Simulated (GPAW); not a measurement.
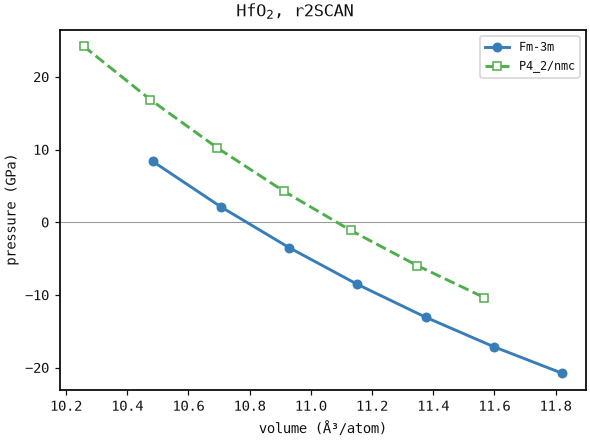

Pressure against volume, with one curve for each structure, for HfO₂.

Settings that differ: Fm-3m: k mesh 9×9×9; P4_2/nmc: k mesh 5×5×4.

The fitted equilibrium volumes, smallest first, are Fm-3m 10.794, P4_2/nmc 11.091 Å³/atom. The fitted bulk moduli, smallest first, are P4_2/nmc 264.6, Fm-3m 275.8 GPa. For Fm-3m, the pressure falls from 8.38 GPa at volume 10.48 Å³/atom to −20.77 GPa at 11.82 Å³/atom, and changes sign near 10.79 Å³/atom. For P4_2/nmc, the pressure falls from 24.21 GPa at volume 10.26 Å³/atom to −10.36 GPa at 11.57 Å³/atom, and changes sign near 11.08 Å³/atom.

Computed with GPAW 26.7.0: PAW DFT in plane waves, on a grid or in atomic orbitals, no spin polarisation; energies at scaled volumes of the given cell, shape and fractions fixed, counted from the fit's minimum, third-order Birch-Murnaghan fit. Level: r2SCAN.

- occupations: Fermi–Dirac
- smearing width: 0.05 eV
- potentials: GPAW PAW data sets (gpaw data 1.2.1)
- wave cutoff: 800 eV

Caveats: the fit and the printed pressures may not fully agree, or the minimum may lie near the end of the range.

Time and hardware: of two timed runs behind this (r2SCAN equation of state; inputs of 3 to 6 atoms), the shorter took 3.8 min of wall time and the longer 12 min, on 1 to 4 threads or MPI ranks of Arm Neoverse V1 or Arm Neoverse V2. The hosts were shared, so the times are rough.
